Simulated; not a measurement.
# TaRu: a failed or faulty run and its cure

System: TaRu (Pm-3m, 2 atoms in the cell).
Method of run 1: DFT, PBEsol, plane waves, PAW.

The structure derives from an entry of the Crystallography Open Database. Text and figures count atoms from 1; the logs count them from 0 in places.

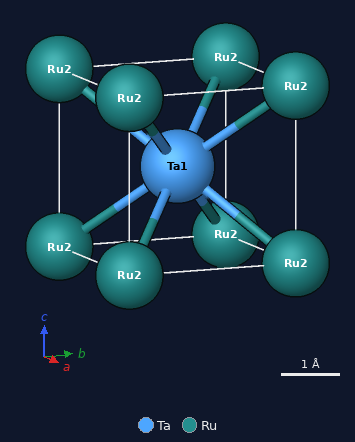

Fig. 1: The input geometry (ball-and-stick view of the cell of the calculation, seen slightly off an axis; atoms are numbered from 1 in the order of the input). An atom can appear more than once, as a periodic image.

The input, run 1:
```yaml
crystal:
  lattice:
    - [3.1395377562, 0.0, 0.0]
    - [0.0, 3.1395377562, 0.0]
    - [0.0, 0.0, 3.1395377562]
  atoms:
    - { symbol: Ta, position: [0.5, 0.5, 0.5] }
    - { symbol: Ru, position: [0.0, 0.0, 0.0] }
basis:
  ecutwfc: 420
kpoints:
  mp_grid: { grid: [14, 14, 14] }
hamiltonian:
  xc: pbesol
scf:
  occupations: { method: gaussian, width: 0.1 }
  max_iter: 75
output:
  forces: true
  eigenvalues: true
  stress: true
relax:
  adjacent_minimum: "off"
  f_tols: 0.005
  max_steps: 80
  cell: { stress_tol: 0.05 }
```

Command:
```bash
dft run input.yaml --threads 2 --pin off --max-ram 5120MiB --backend cpu --events-out ev --progress --plain --runs-dir out
```

Hardware: 2 threads of Arm Neoverse V2, 24 GiB of memory available, shared host.

Output (run 1):
```
Error: YAML parse error: error: line 24 column 3: unknown field `f_tols`, expected one of f_tol, exx_force_gate, max_steps, escape_saddle, max_displacement, constraints, restrain, density_extrapolation, adjacent_minimum, cell, random_displacement
  --> <input>:24:3
   |
22 | relax:
23 |   adjacent_minimum: "off"
24 |   f_tols: 0.005
   |   ^ unknown field `f_tols`, expected one of f_tol, exx_force_gate, max_steps, escape_saddle, max_displacement, constraints, restrain, density_extrapolation, adjacent_minimum, cell, random_displacement
25 |   max_steps: 80
26 |   cell: { stress_tol: 0.05 }
   |
```

Question: What went wrong, and how is the input to be mended?

Answer: The input was spoiled on purpose: a misspelt key (`relax.f_tol`). The program refused the input: “YAML parse error: error: line 24 column 3: unknown field `f_tols`, expected one of f_tol, exx_force_gate, max_steps, escape_saddle, max_displacement, constraints, restrain, density_extrapolation, adjacent_minimum, cell, random_displacement --> <input>:24:3 | 22 | relax: 23 | adjacent_minimum: "off" 24 | f_tols: 0.005 …”

A run of the same system that converges differs from this input as follows (lines with − go, lines with + come):
```diff
-  max_iter: 75
-  f_tols: 0.005
+  f_tol: 0.005
```

Output, shortened to warnings, some set-up lines, iterations and results (run 2):
```
Basis set: ecut = 420 eV, 619 PW (Γ), exchange–correlation on 48×48×48 points (8 copies of the dense FFT grid, shifted against one another)
Symmetry: 48 space group operations
k-points: 120 of 2744
Initial density: superposition of atomic densities (neutral atoms: chi_scale 0, normalization atom), corrected by the library's trained network
[...]
SCF iter   1: F=—  HF=-15623.531891 eV  |F-HF|=—  |Δ(HF+E_count)|=         —  Δρ=1.38e-2  dr2=8.72e-2  ethr=1.77e-3  ⟨swp⟩=5.1  Hψ=9725  notcnv=0
SCF iter   2: F=—  HF=-15623.526971 eV  |F-HF|=—  |Δ(HF+E_count)|=   4.92e-3  Δρ=8.51e-3  dr2=3.81e-2  ethr=3.01e-4  ⟨swp⟩=1.0  Hψ=3241  notcnv=0
SCF iter   3: F=—  HF=-15623.523288 eV  |F-HF|=—  |Δ(HF+E_count)|=   3.68e-3  Δρ=1.74e-3  dr2=1.15e-3  ethr=1.31e-4  ⟨swp⟩=1.1  Hψ=2277  notcnv=0
SCF iter   4: F=—  HF=-15623.523124 eV  |F-HF|=—  |Δ(HF+E_count)|=   1.64e-4  Δρ=2.92e-4  dr2=1.16e-5  ethr=3.98e-6  ⟨swp⟩=2.3  Hψ=3527  notcnv=0
SCF iter   5: F=—  HF=-15623.523117 eV  |F-HF|=—  |Δ(HF+E_count)|=   7.37e-6  Δρ=2.46e-5  dr2=2.02e-7  ethr=4.00e-8  ⟨swp⟩=2.8  Hψ=4123  notcnv=0
[... 24 lines ...]
SCF iter   6: F=-15623.523117 eV  HF=-15623.523117 eV  |F-HF|=1.82e-12  |Δ(HF+E_count)|=  3.64e-12  Δρ=1.12e-8  dr2=3.55e-14  ethr=1.00e-12  ⟨swp⟩=1.0  Hψ=2280  notcnv=0
SCF iter   7: F=-15623.523117 eV  HF=-15623.523117 eV  |F-HF|=5.46e-12  |Δ(HF+E_count)|=  5.46e-12  Δρ=5.63e-9  dr2=9.17e-15  ethr=1.00e-12  ⟨swp⟩=1.0  Hψ=2280  notcnv=0
SCF iter   8: F=-15623.523117 eV  HF=-15623.523117 eV  |F-HF|=3.64e-12  |Δ(HF+E_count)|=  9.09e-12  Δρ=2.83e-9  dr2=2.27e-15  ethr=1.00e-12  ⟨swp⟩=2.0  Hψ=6689  notcnv=0
SCF 4 converged in 8 iterations: F = -15623.523117 eV  dr2 = 2.27e-15
relax step   4: F+E_penalty+E_count = -15623.52311733 eV  Δ(F+E_penalty+E_count) = -1.719e-6 eV  max|allowed force component| = 1.315e-29 eV/Å  Δτ_max = 0.0000 Å  P = +0.000 …
basis re-selected at this cell: Δ(F+E_penalty+E_count) = -1.719e-6 eV, ΔP = +0.000 GPa vs the last step (what re-selecting the basis moved, of the pressure what is left beyond the Pulay correction that the steps carried, after the strain that the cell walked since its last selection, with what the …
SCF converged after 8 iterations
Free energy (F): -15623.523117 eV
Harris-Foulkes:  -15623.523117 eV  (|F-HF|=3.64e-12)
Internal energy: -15623.506359 eV  (E = F + TS)
E sigma→0 (E₀):  -15623.514738 eV
Entropy (-TS):   -0.016758 eV (-8.379 meV/atom)
Fermi energy:    22.070188 eV
--- Per-component energies (eV) ---
  E_band       = -160.985756
  E_kinetic    = 881.965329
  E_local      = -1893.710000  (includes V_loc(G=0)·N_el)
  E_nonlocal   = 362.386570
  E_hartree    = 634.920588
  E_xc         = -407.167234
  E_vxc        = -443.405733  (∫ρ·V_xc dr)
  E_paw        = -11672.273571  (= ΣΔE_a)
  E_vpaw       = -338.063035  (= ΣTr[D̂ρ^β])
  E_aug_tail   = -0.000063  (compensation charges beyond the density's cutoff)
  E_ewald      = -3530.094920
  E_core_change = 0.466942  (= ΣΔE_core)
  E_smearing   = -0.016758  (= −TS)
  E_closure    = 0.000000  (closes the sum)
  Σ components = -15623.523117   (vs F -15623.523117, Δ=0.00e0)
--- Forces (eV/Å), atoms counted from 1 ---
  atom   1  Ta     0.00000000    -0.00000000    -0.00000000
  atom   2  Ru    -0.00000000     0.00000000     0.00000000
  max |Σ_I F_I| component: 2.42e-29 eV/Å
--- Stress (GPa, compression-positive) ---
        0.000084       0.000000       0.000000
       -0.000000       0.000084      -0.000000
        0.000000      -0.000000       0.000084
  P = ⅓ Tr σ = 0.0001 GPa (0.001 kbar)
--- Relaxed structure (3 steps of the walk, 2 accepted, 1 SCFs on fresh bases) ---
  F+E_penalty+E_count = -15623.52311733 eV   max|allowed force component| = 1.315e-29 eV/Å   (the final SCF, on the basis selected at the relaxed cell)
  cell:  # Å, volume = 30.9534 Å³
    - [3.139806795346879, 0.0, 0.0]
    - [0.0, 3.139806795346879, 0.0]
    - [0.0, 0.0, 3.139806795346879]
  atoms:
    - { symbol: Ta, position: [0.49999999999999994, 0.49999999999999994, 0.49999999999999994] }
    - { symbol: Ru, position: [-1.1623414127252843e-48, 2.542621840336559e-49, 7.264633829533027e-50] }
```

The two runs side by side:

| quantity | run 1 | run 2 |
| --- | --- | --- |
| outcome | refused | converged |
| free energy per atom (eV) | – | −7811.7616 |
| gap on the mesh (eV) | – | 0.00 |
| pressure (GPa) | – | 0.00 |
| volume per atom (Å³) | – | 15.48 |
| largest force (eV/Å) | – | 0.000 |
| SCF iterations | – | 26 |
| irreducible k-points | – | 120 |

Notes on run 2: Spin–orbit coupling is left out, which matters for Ta.
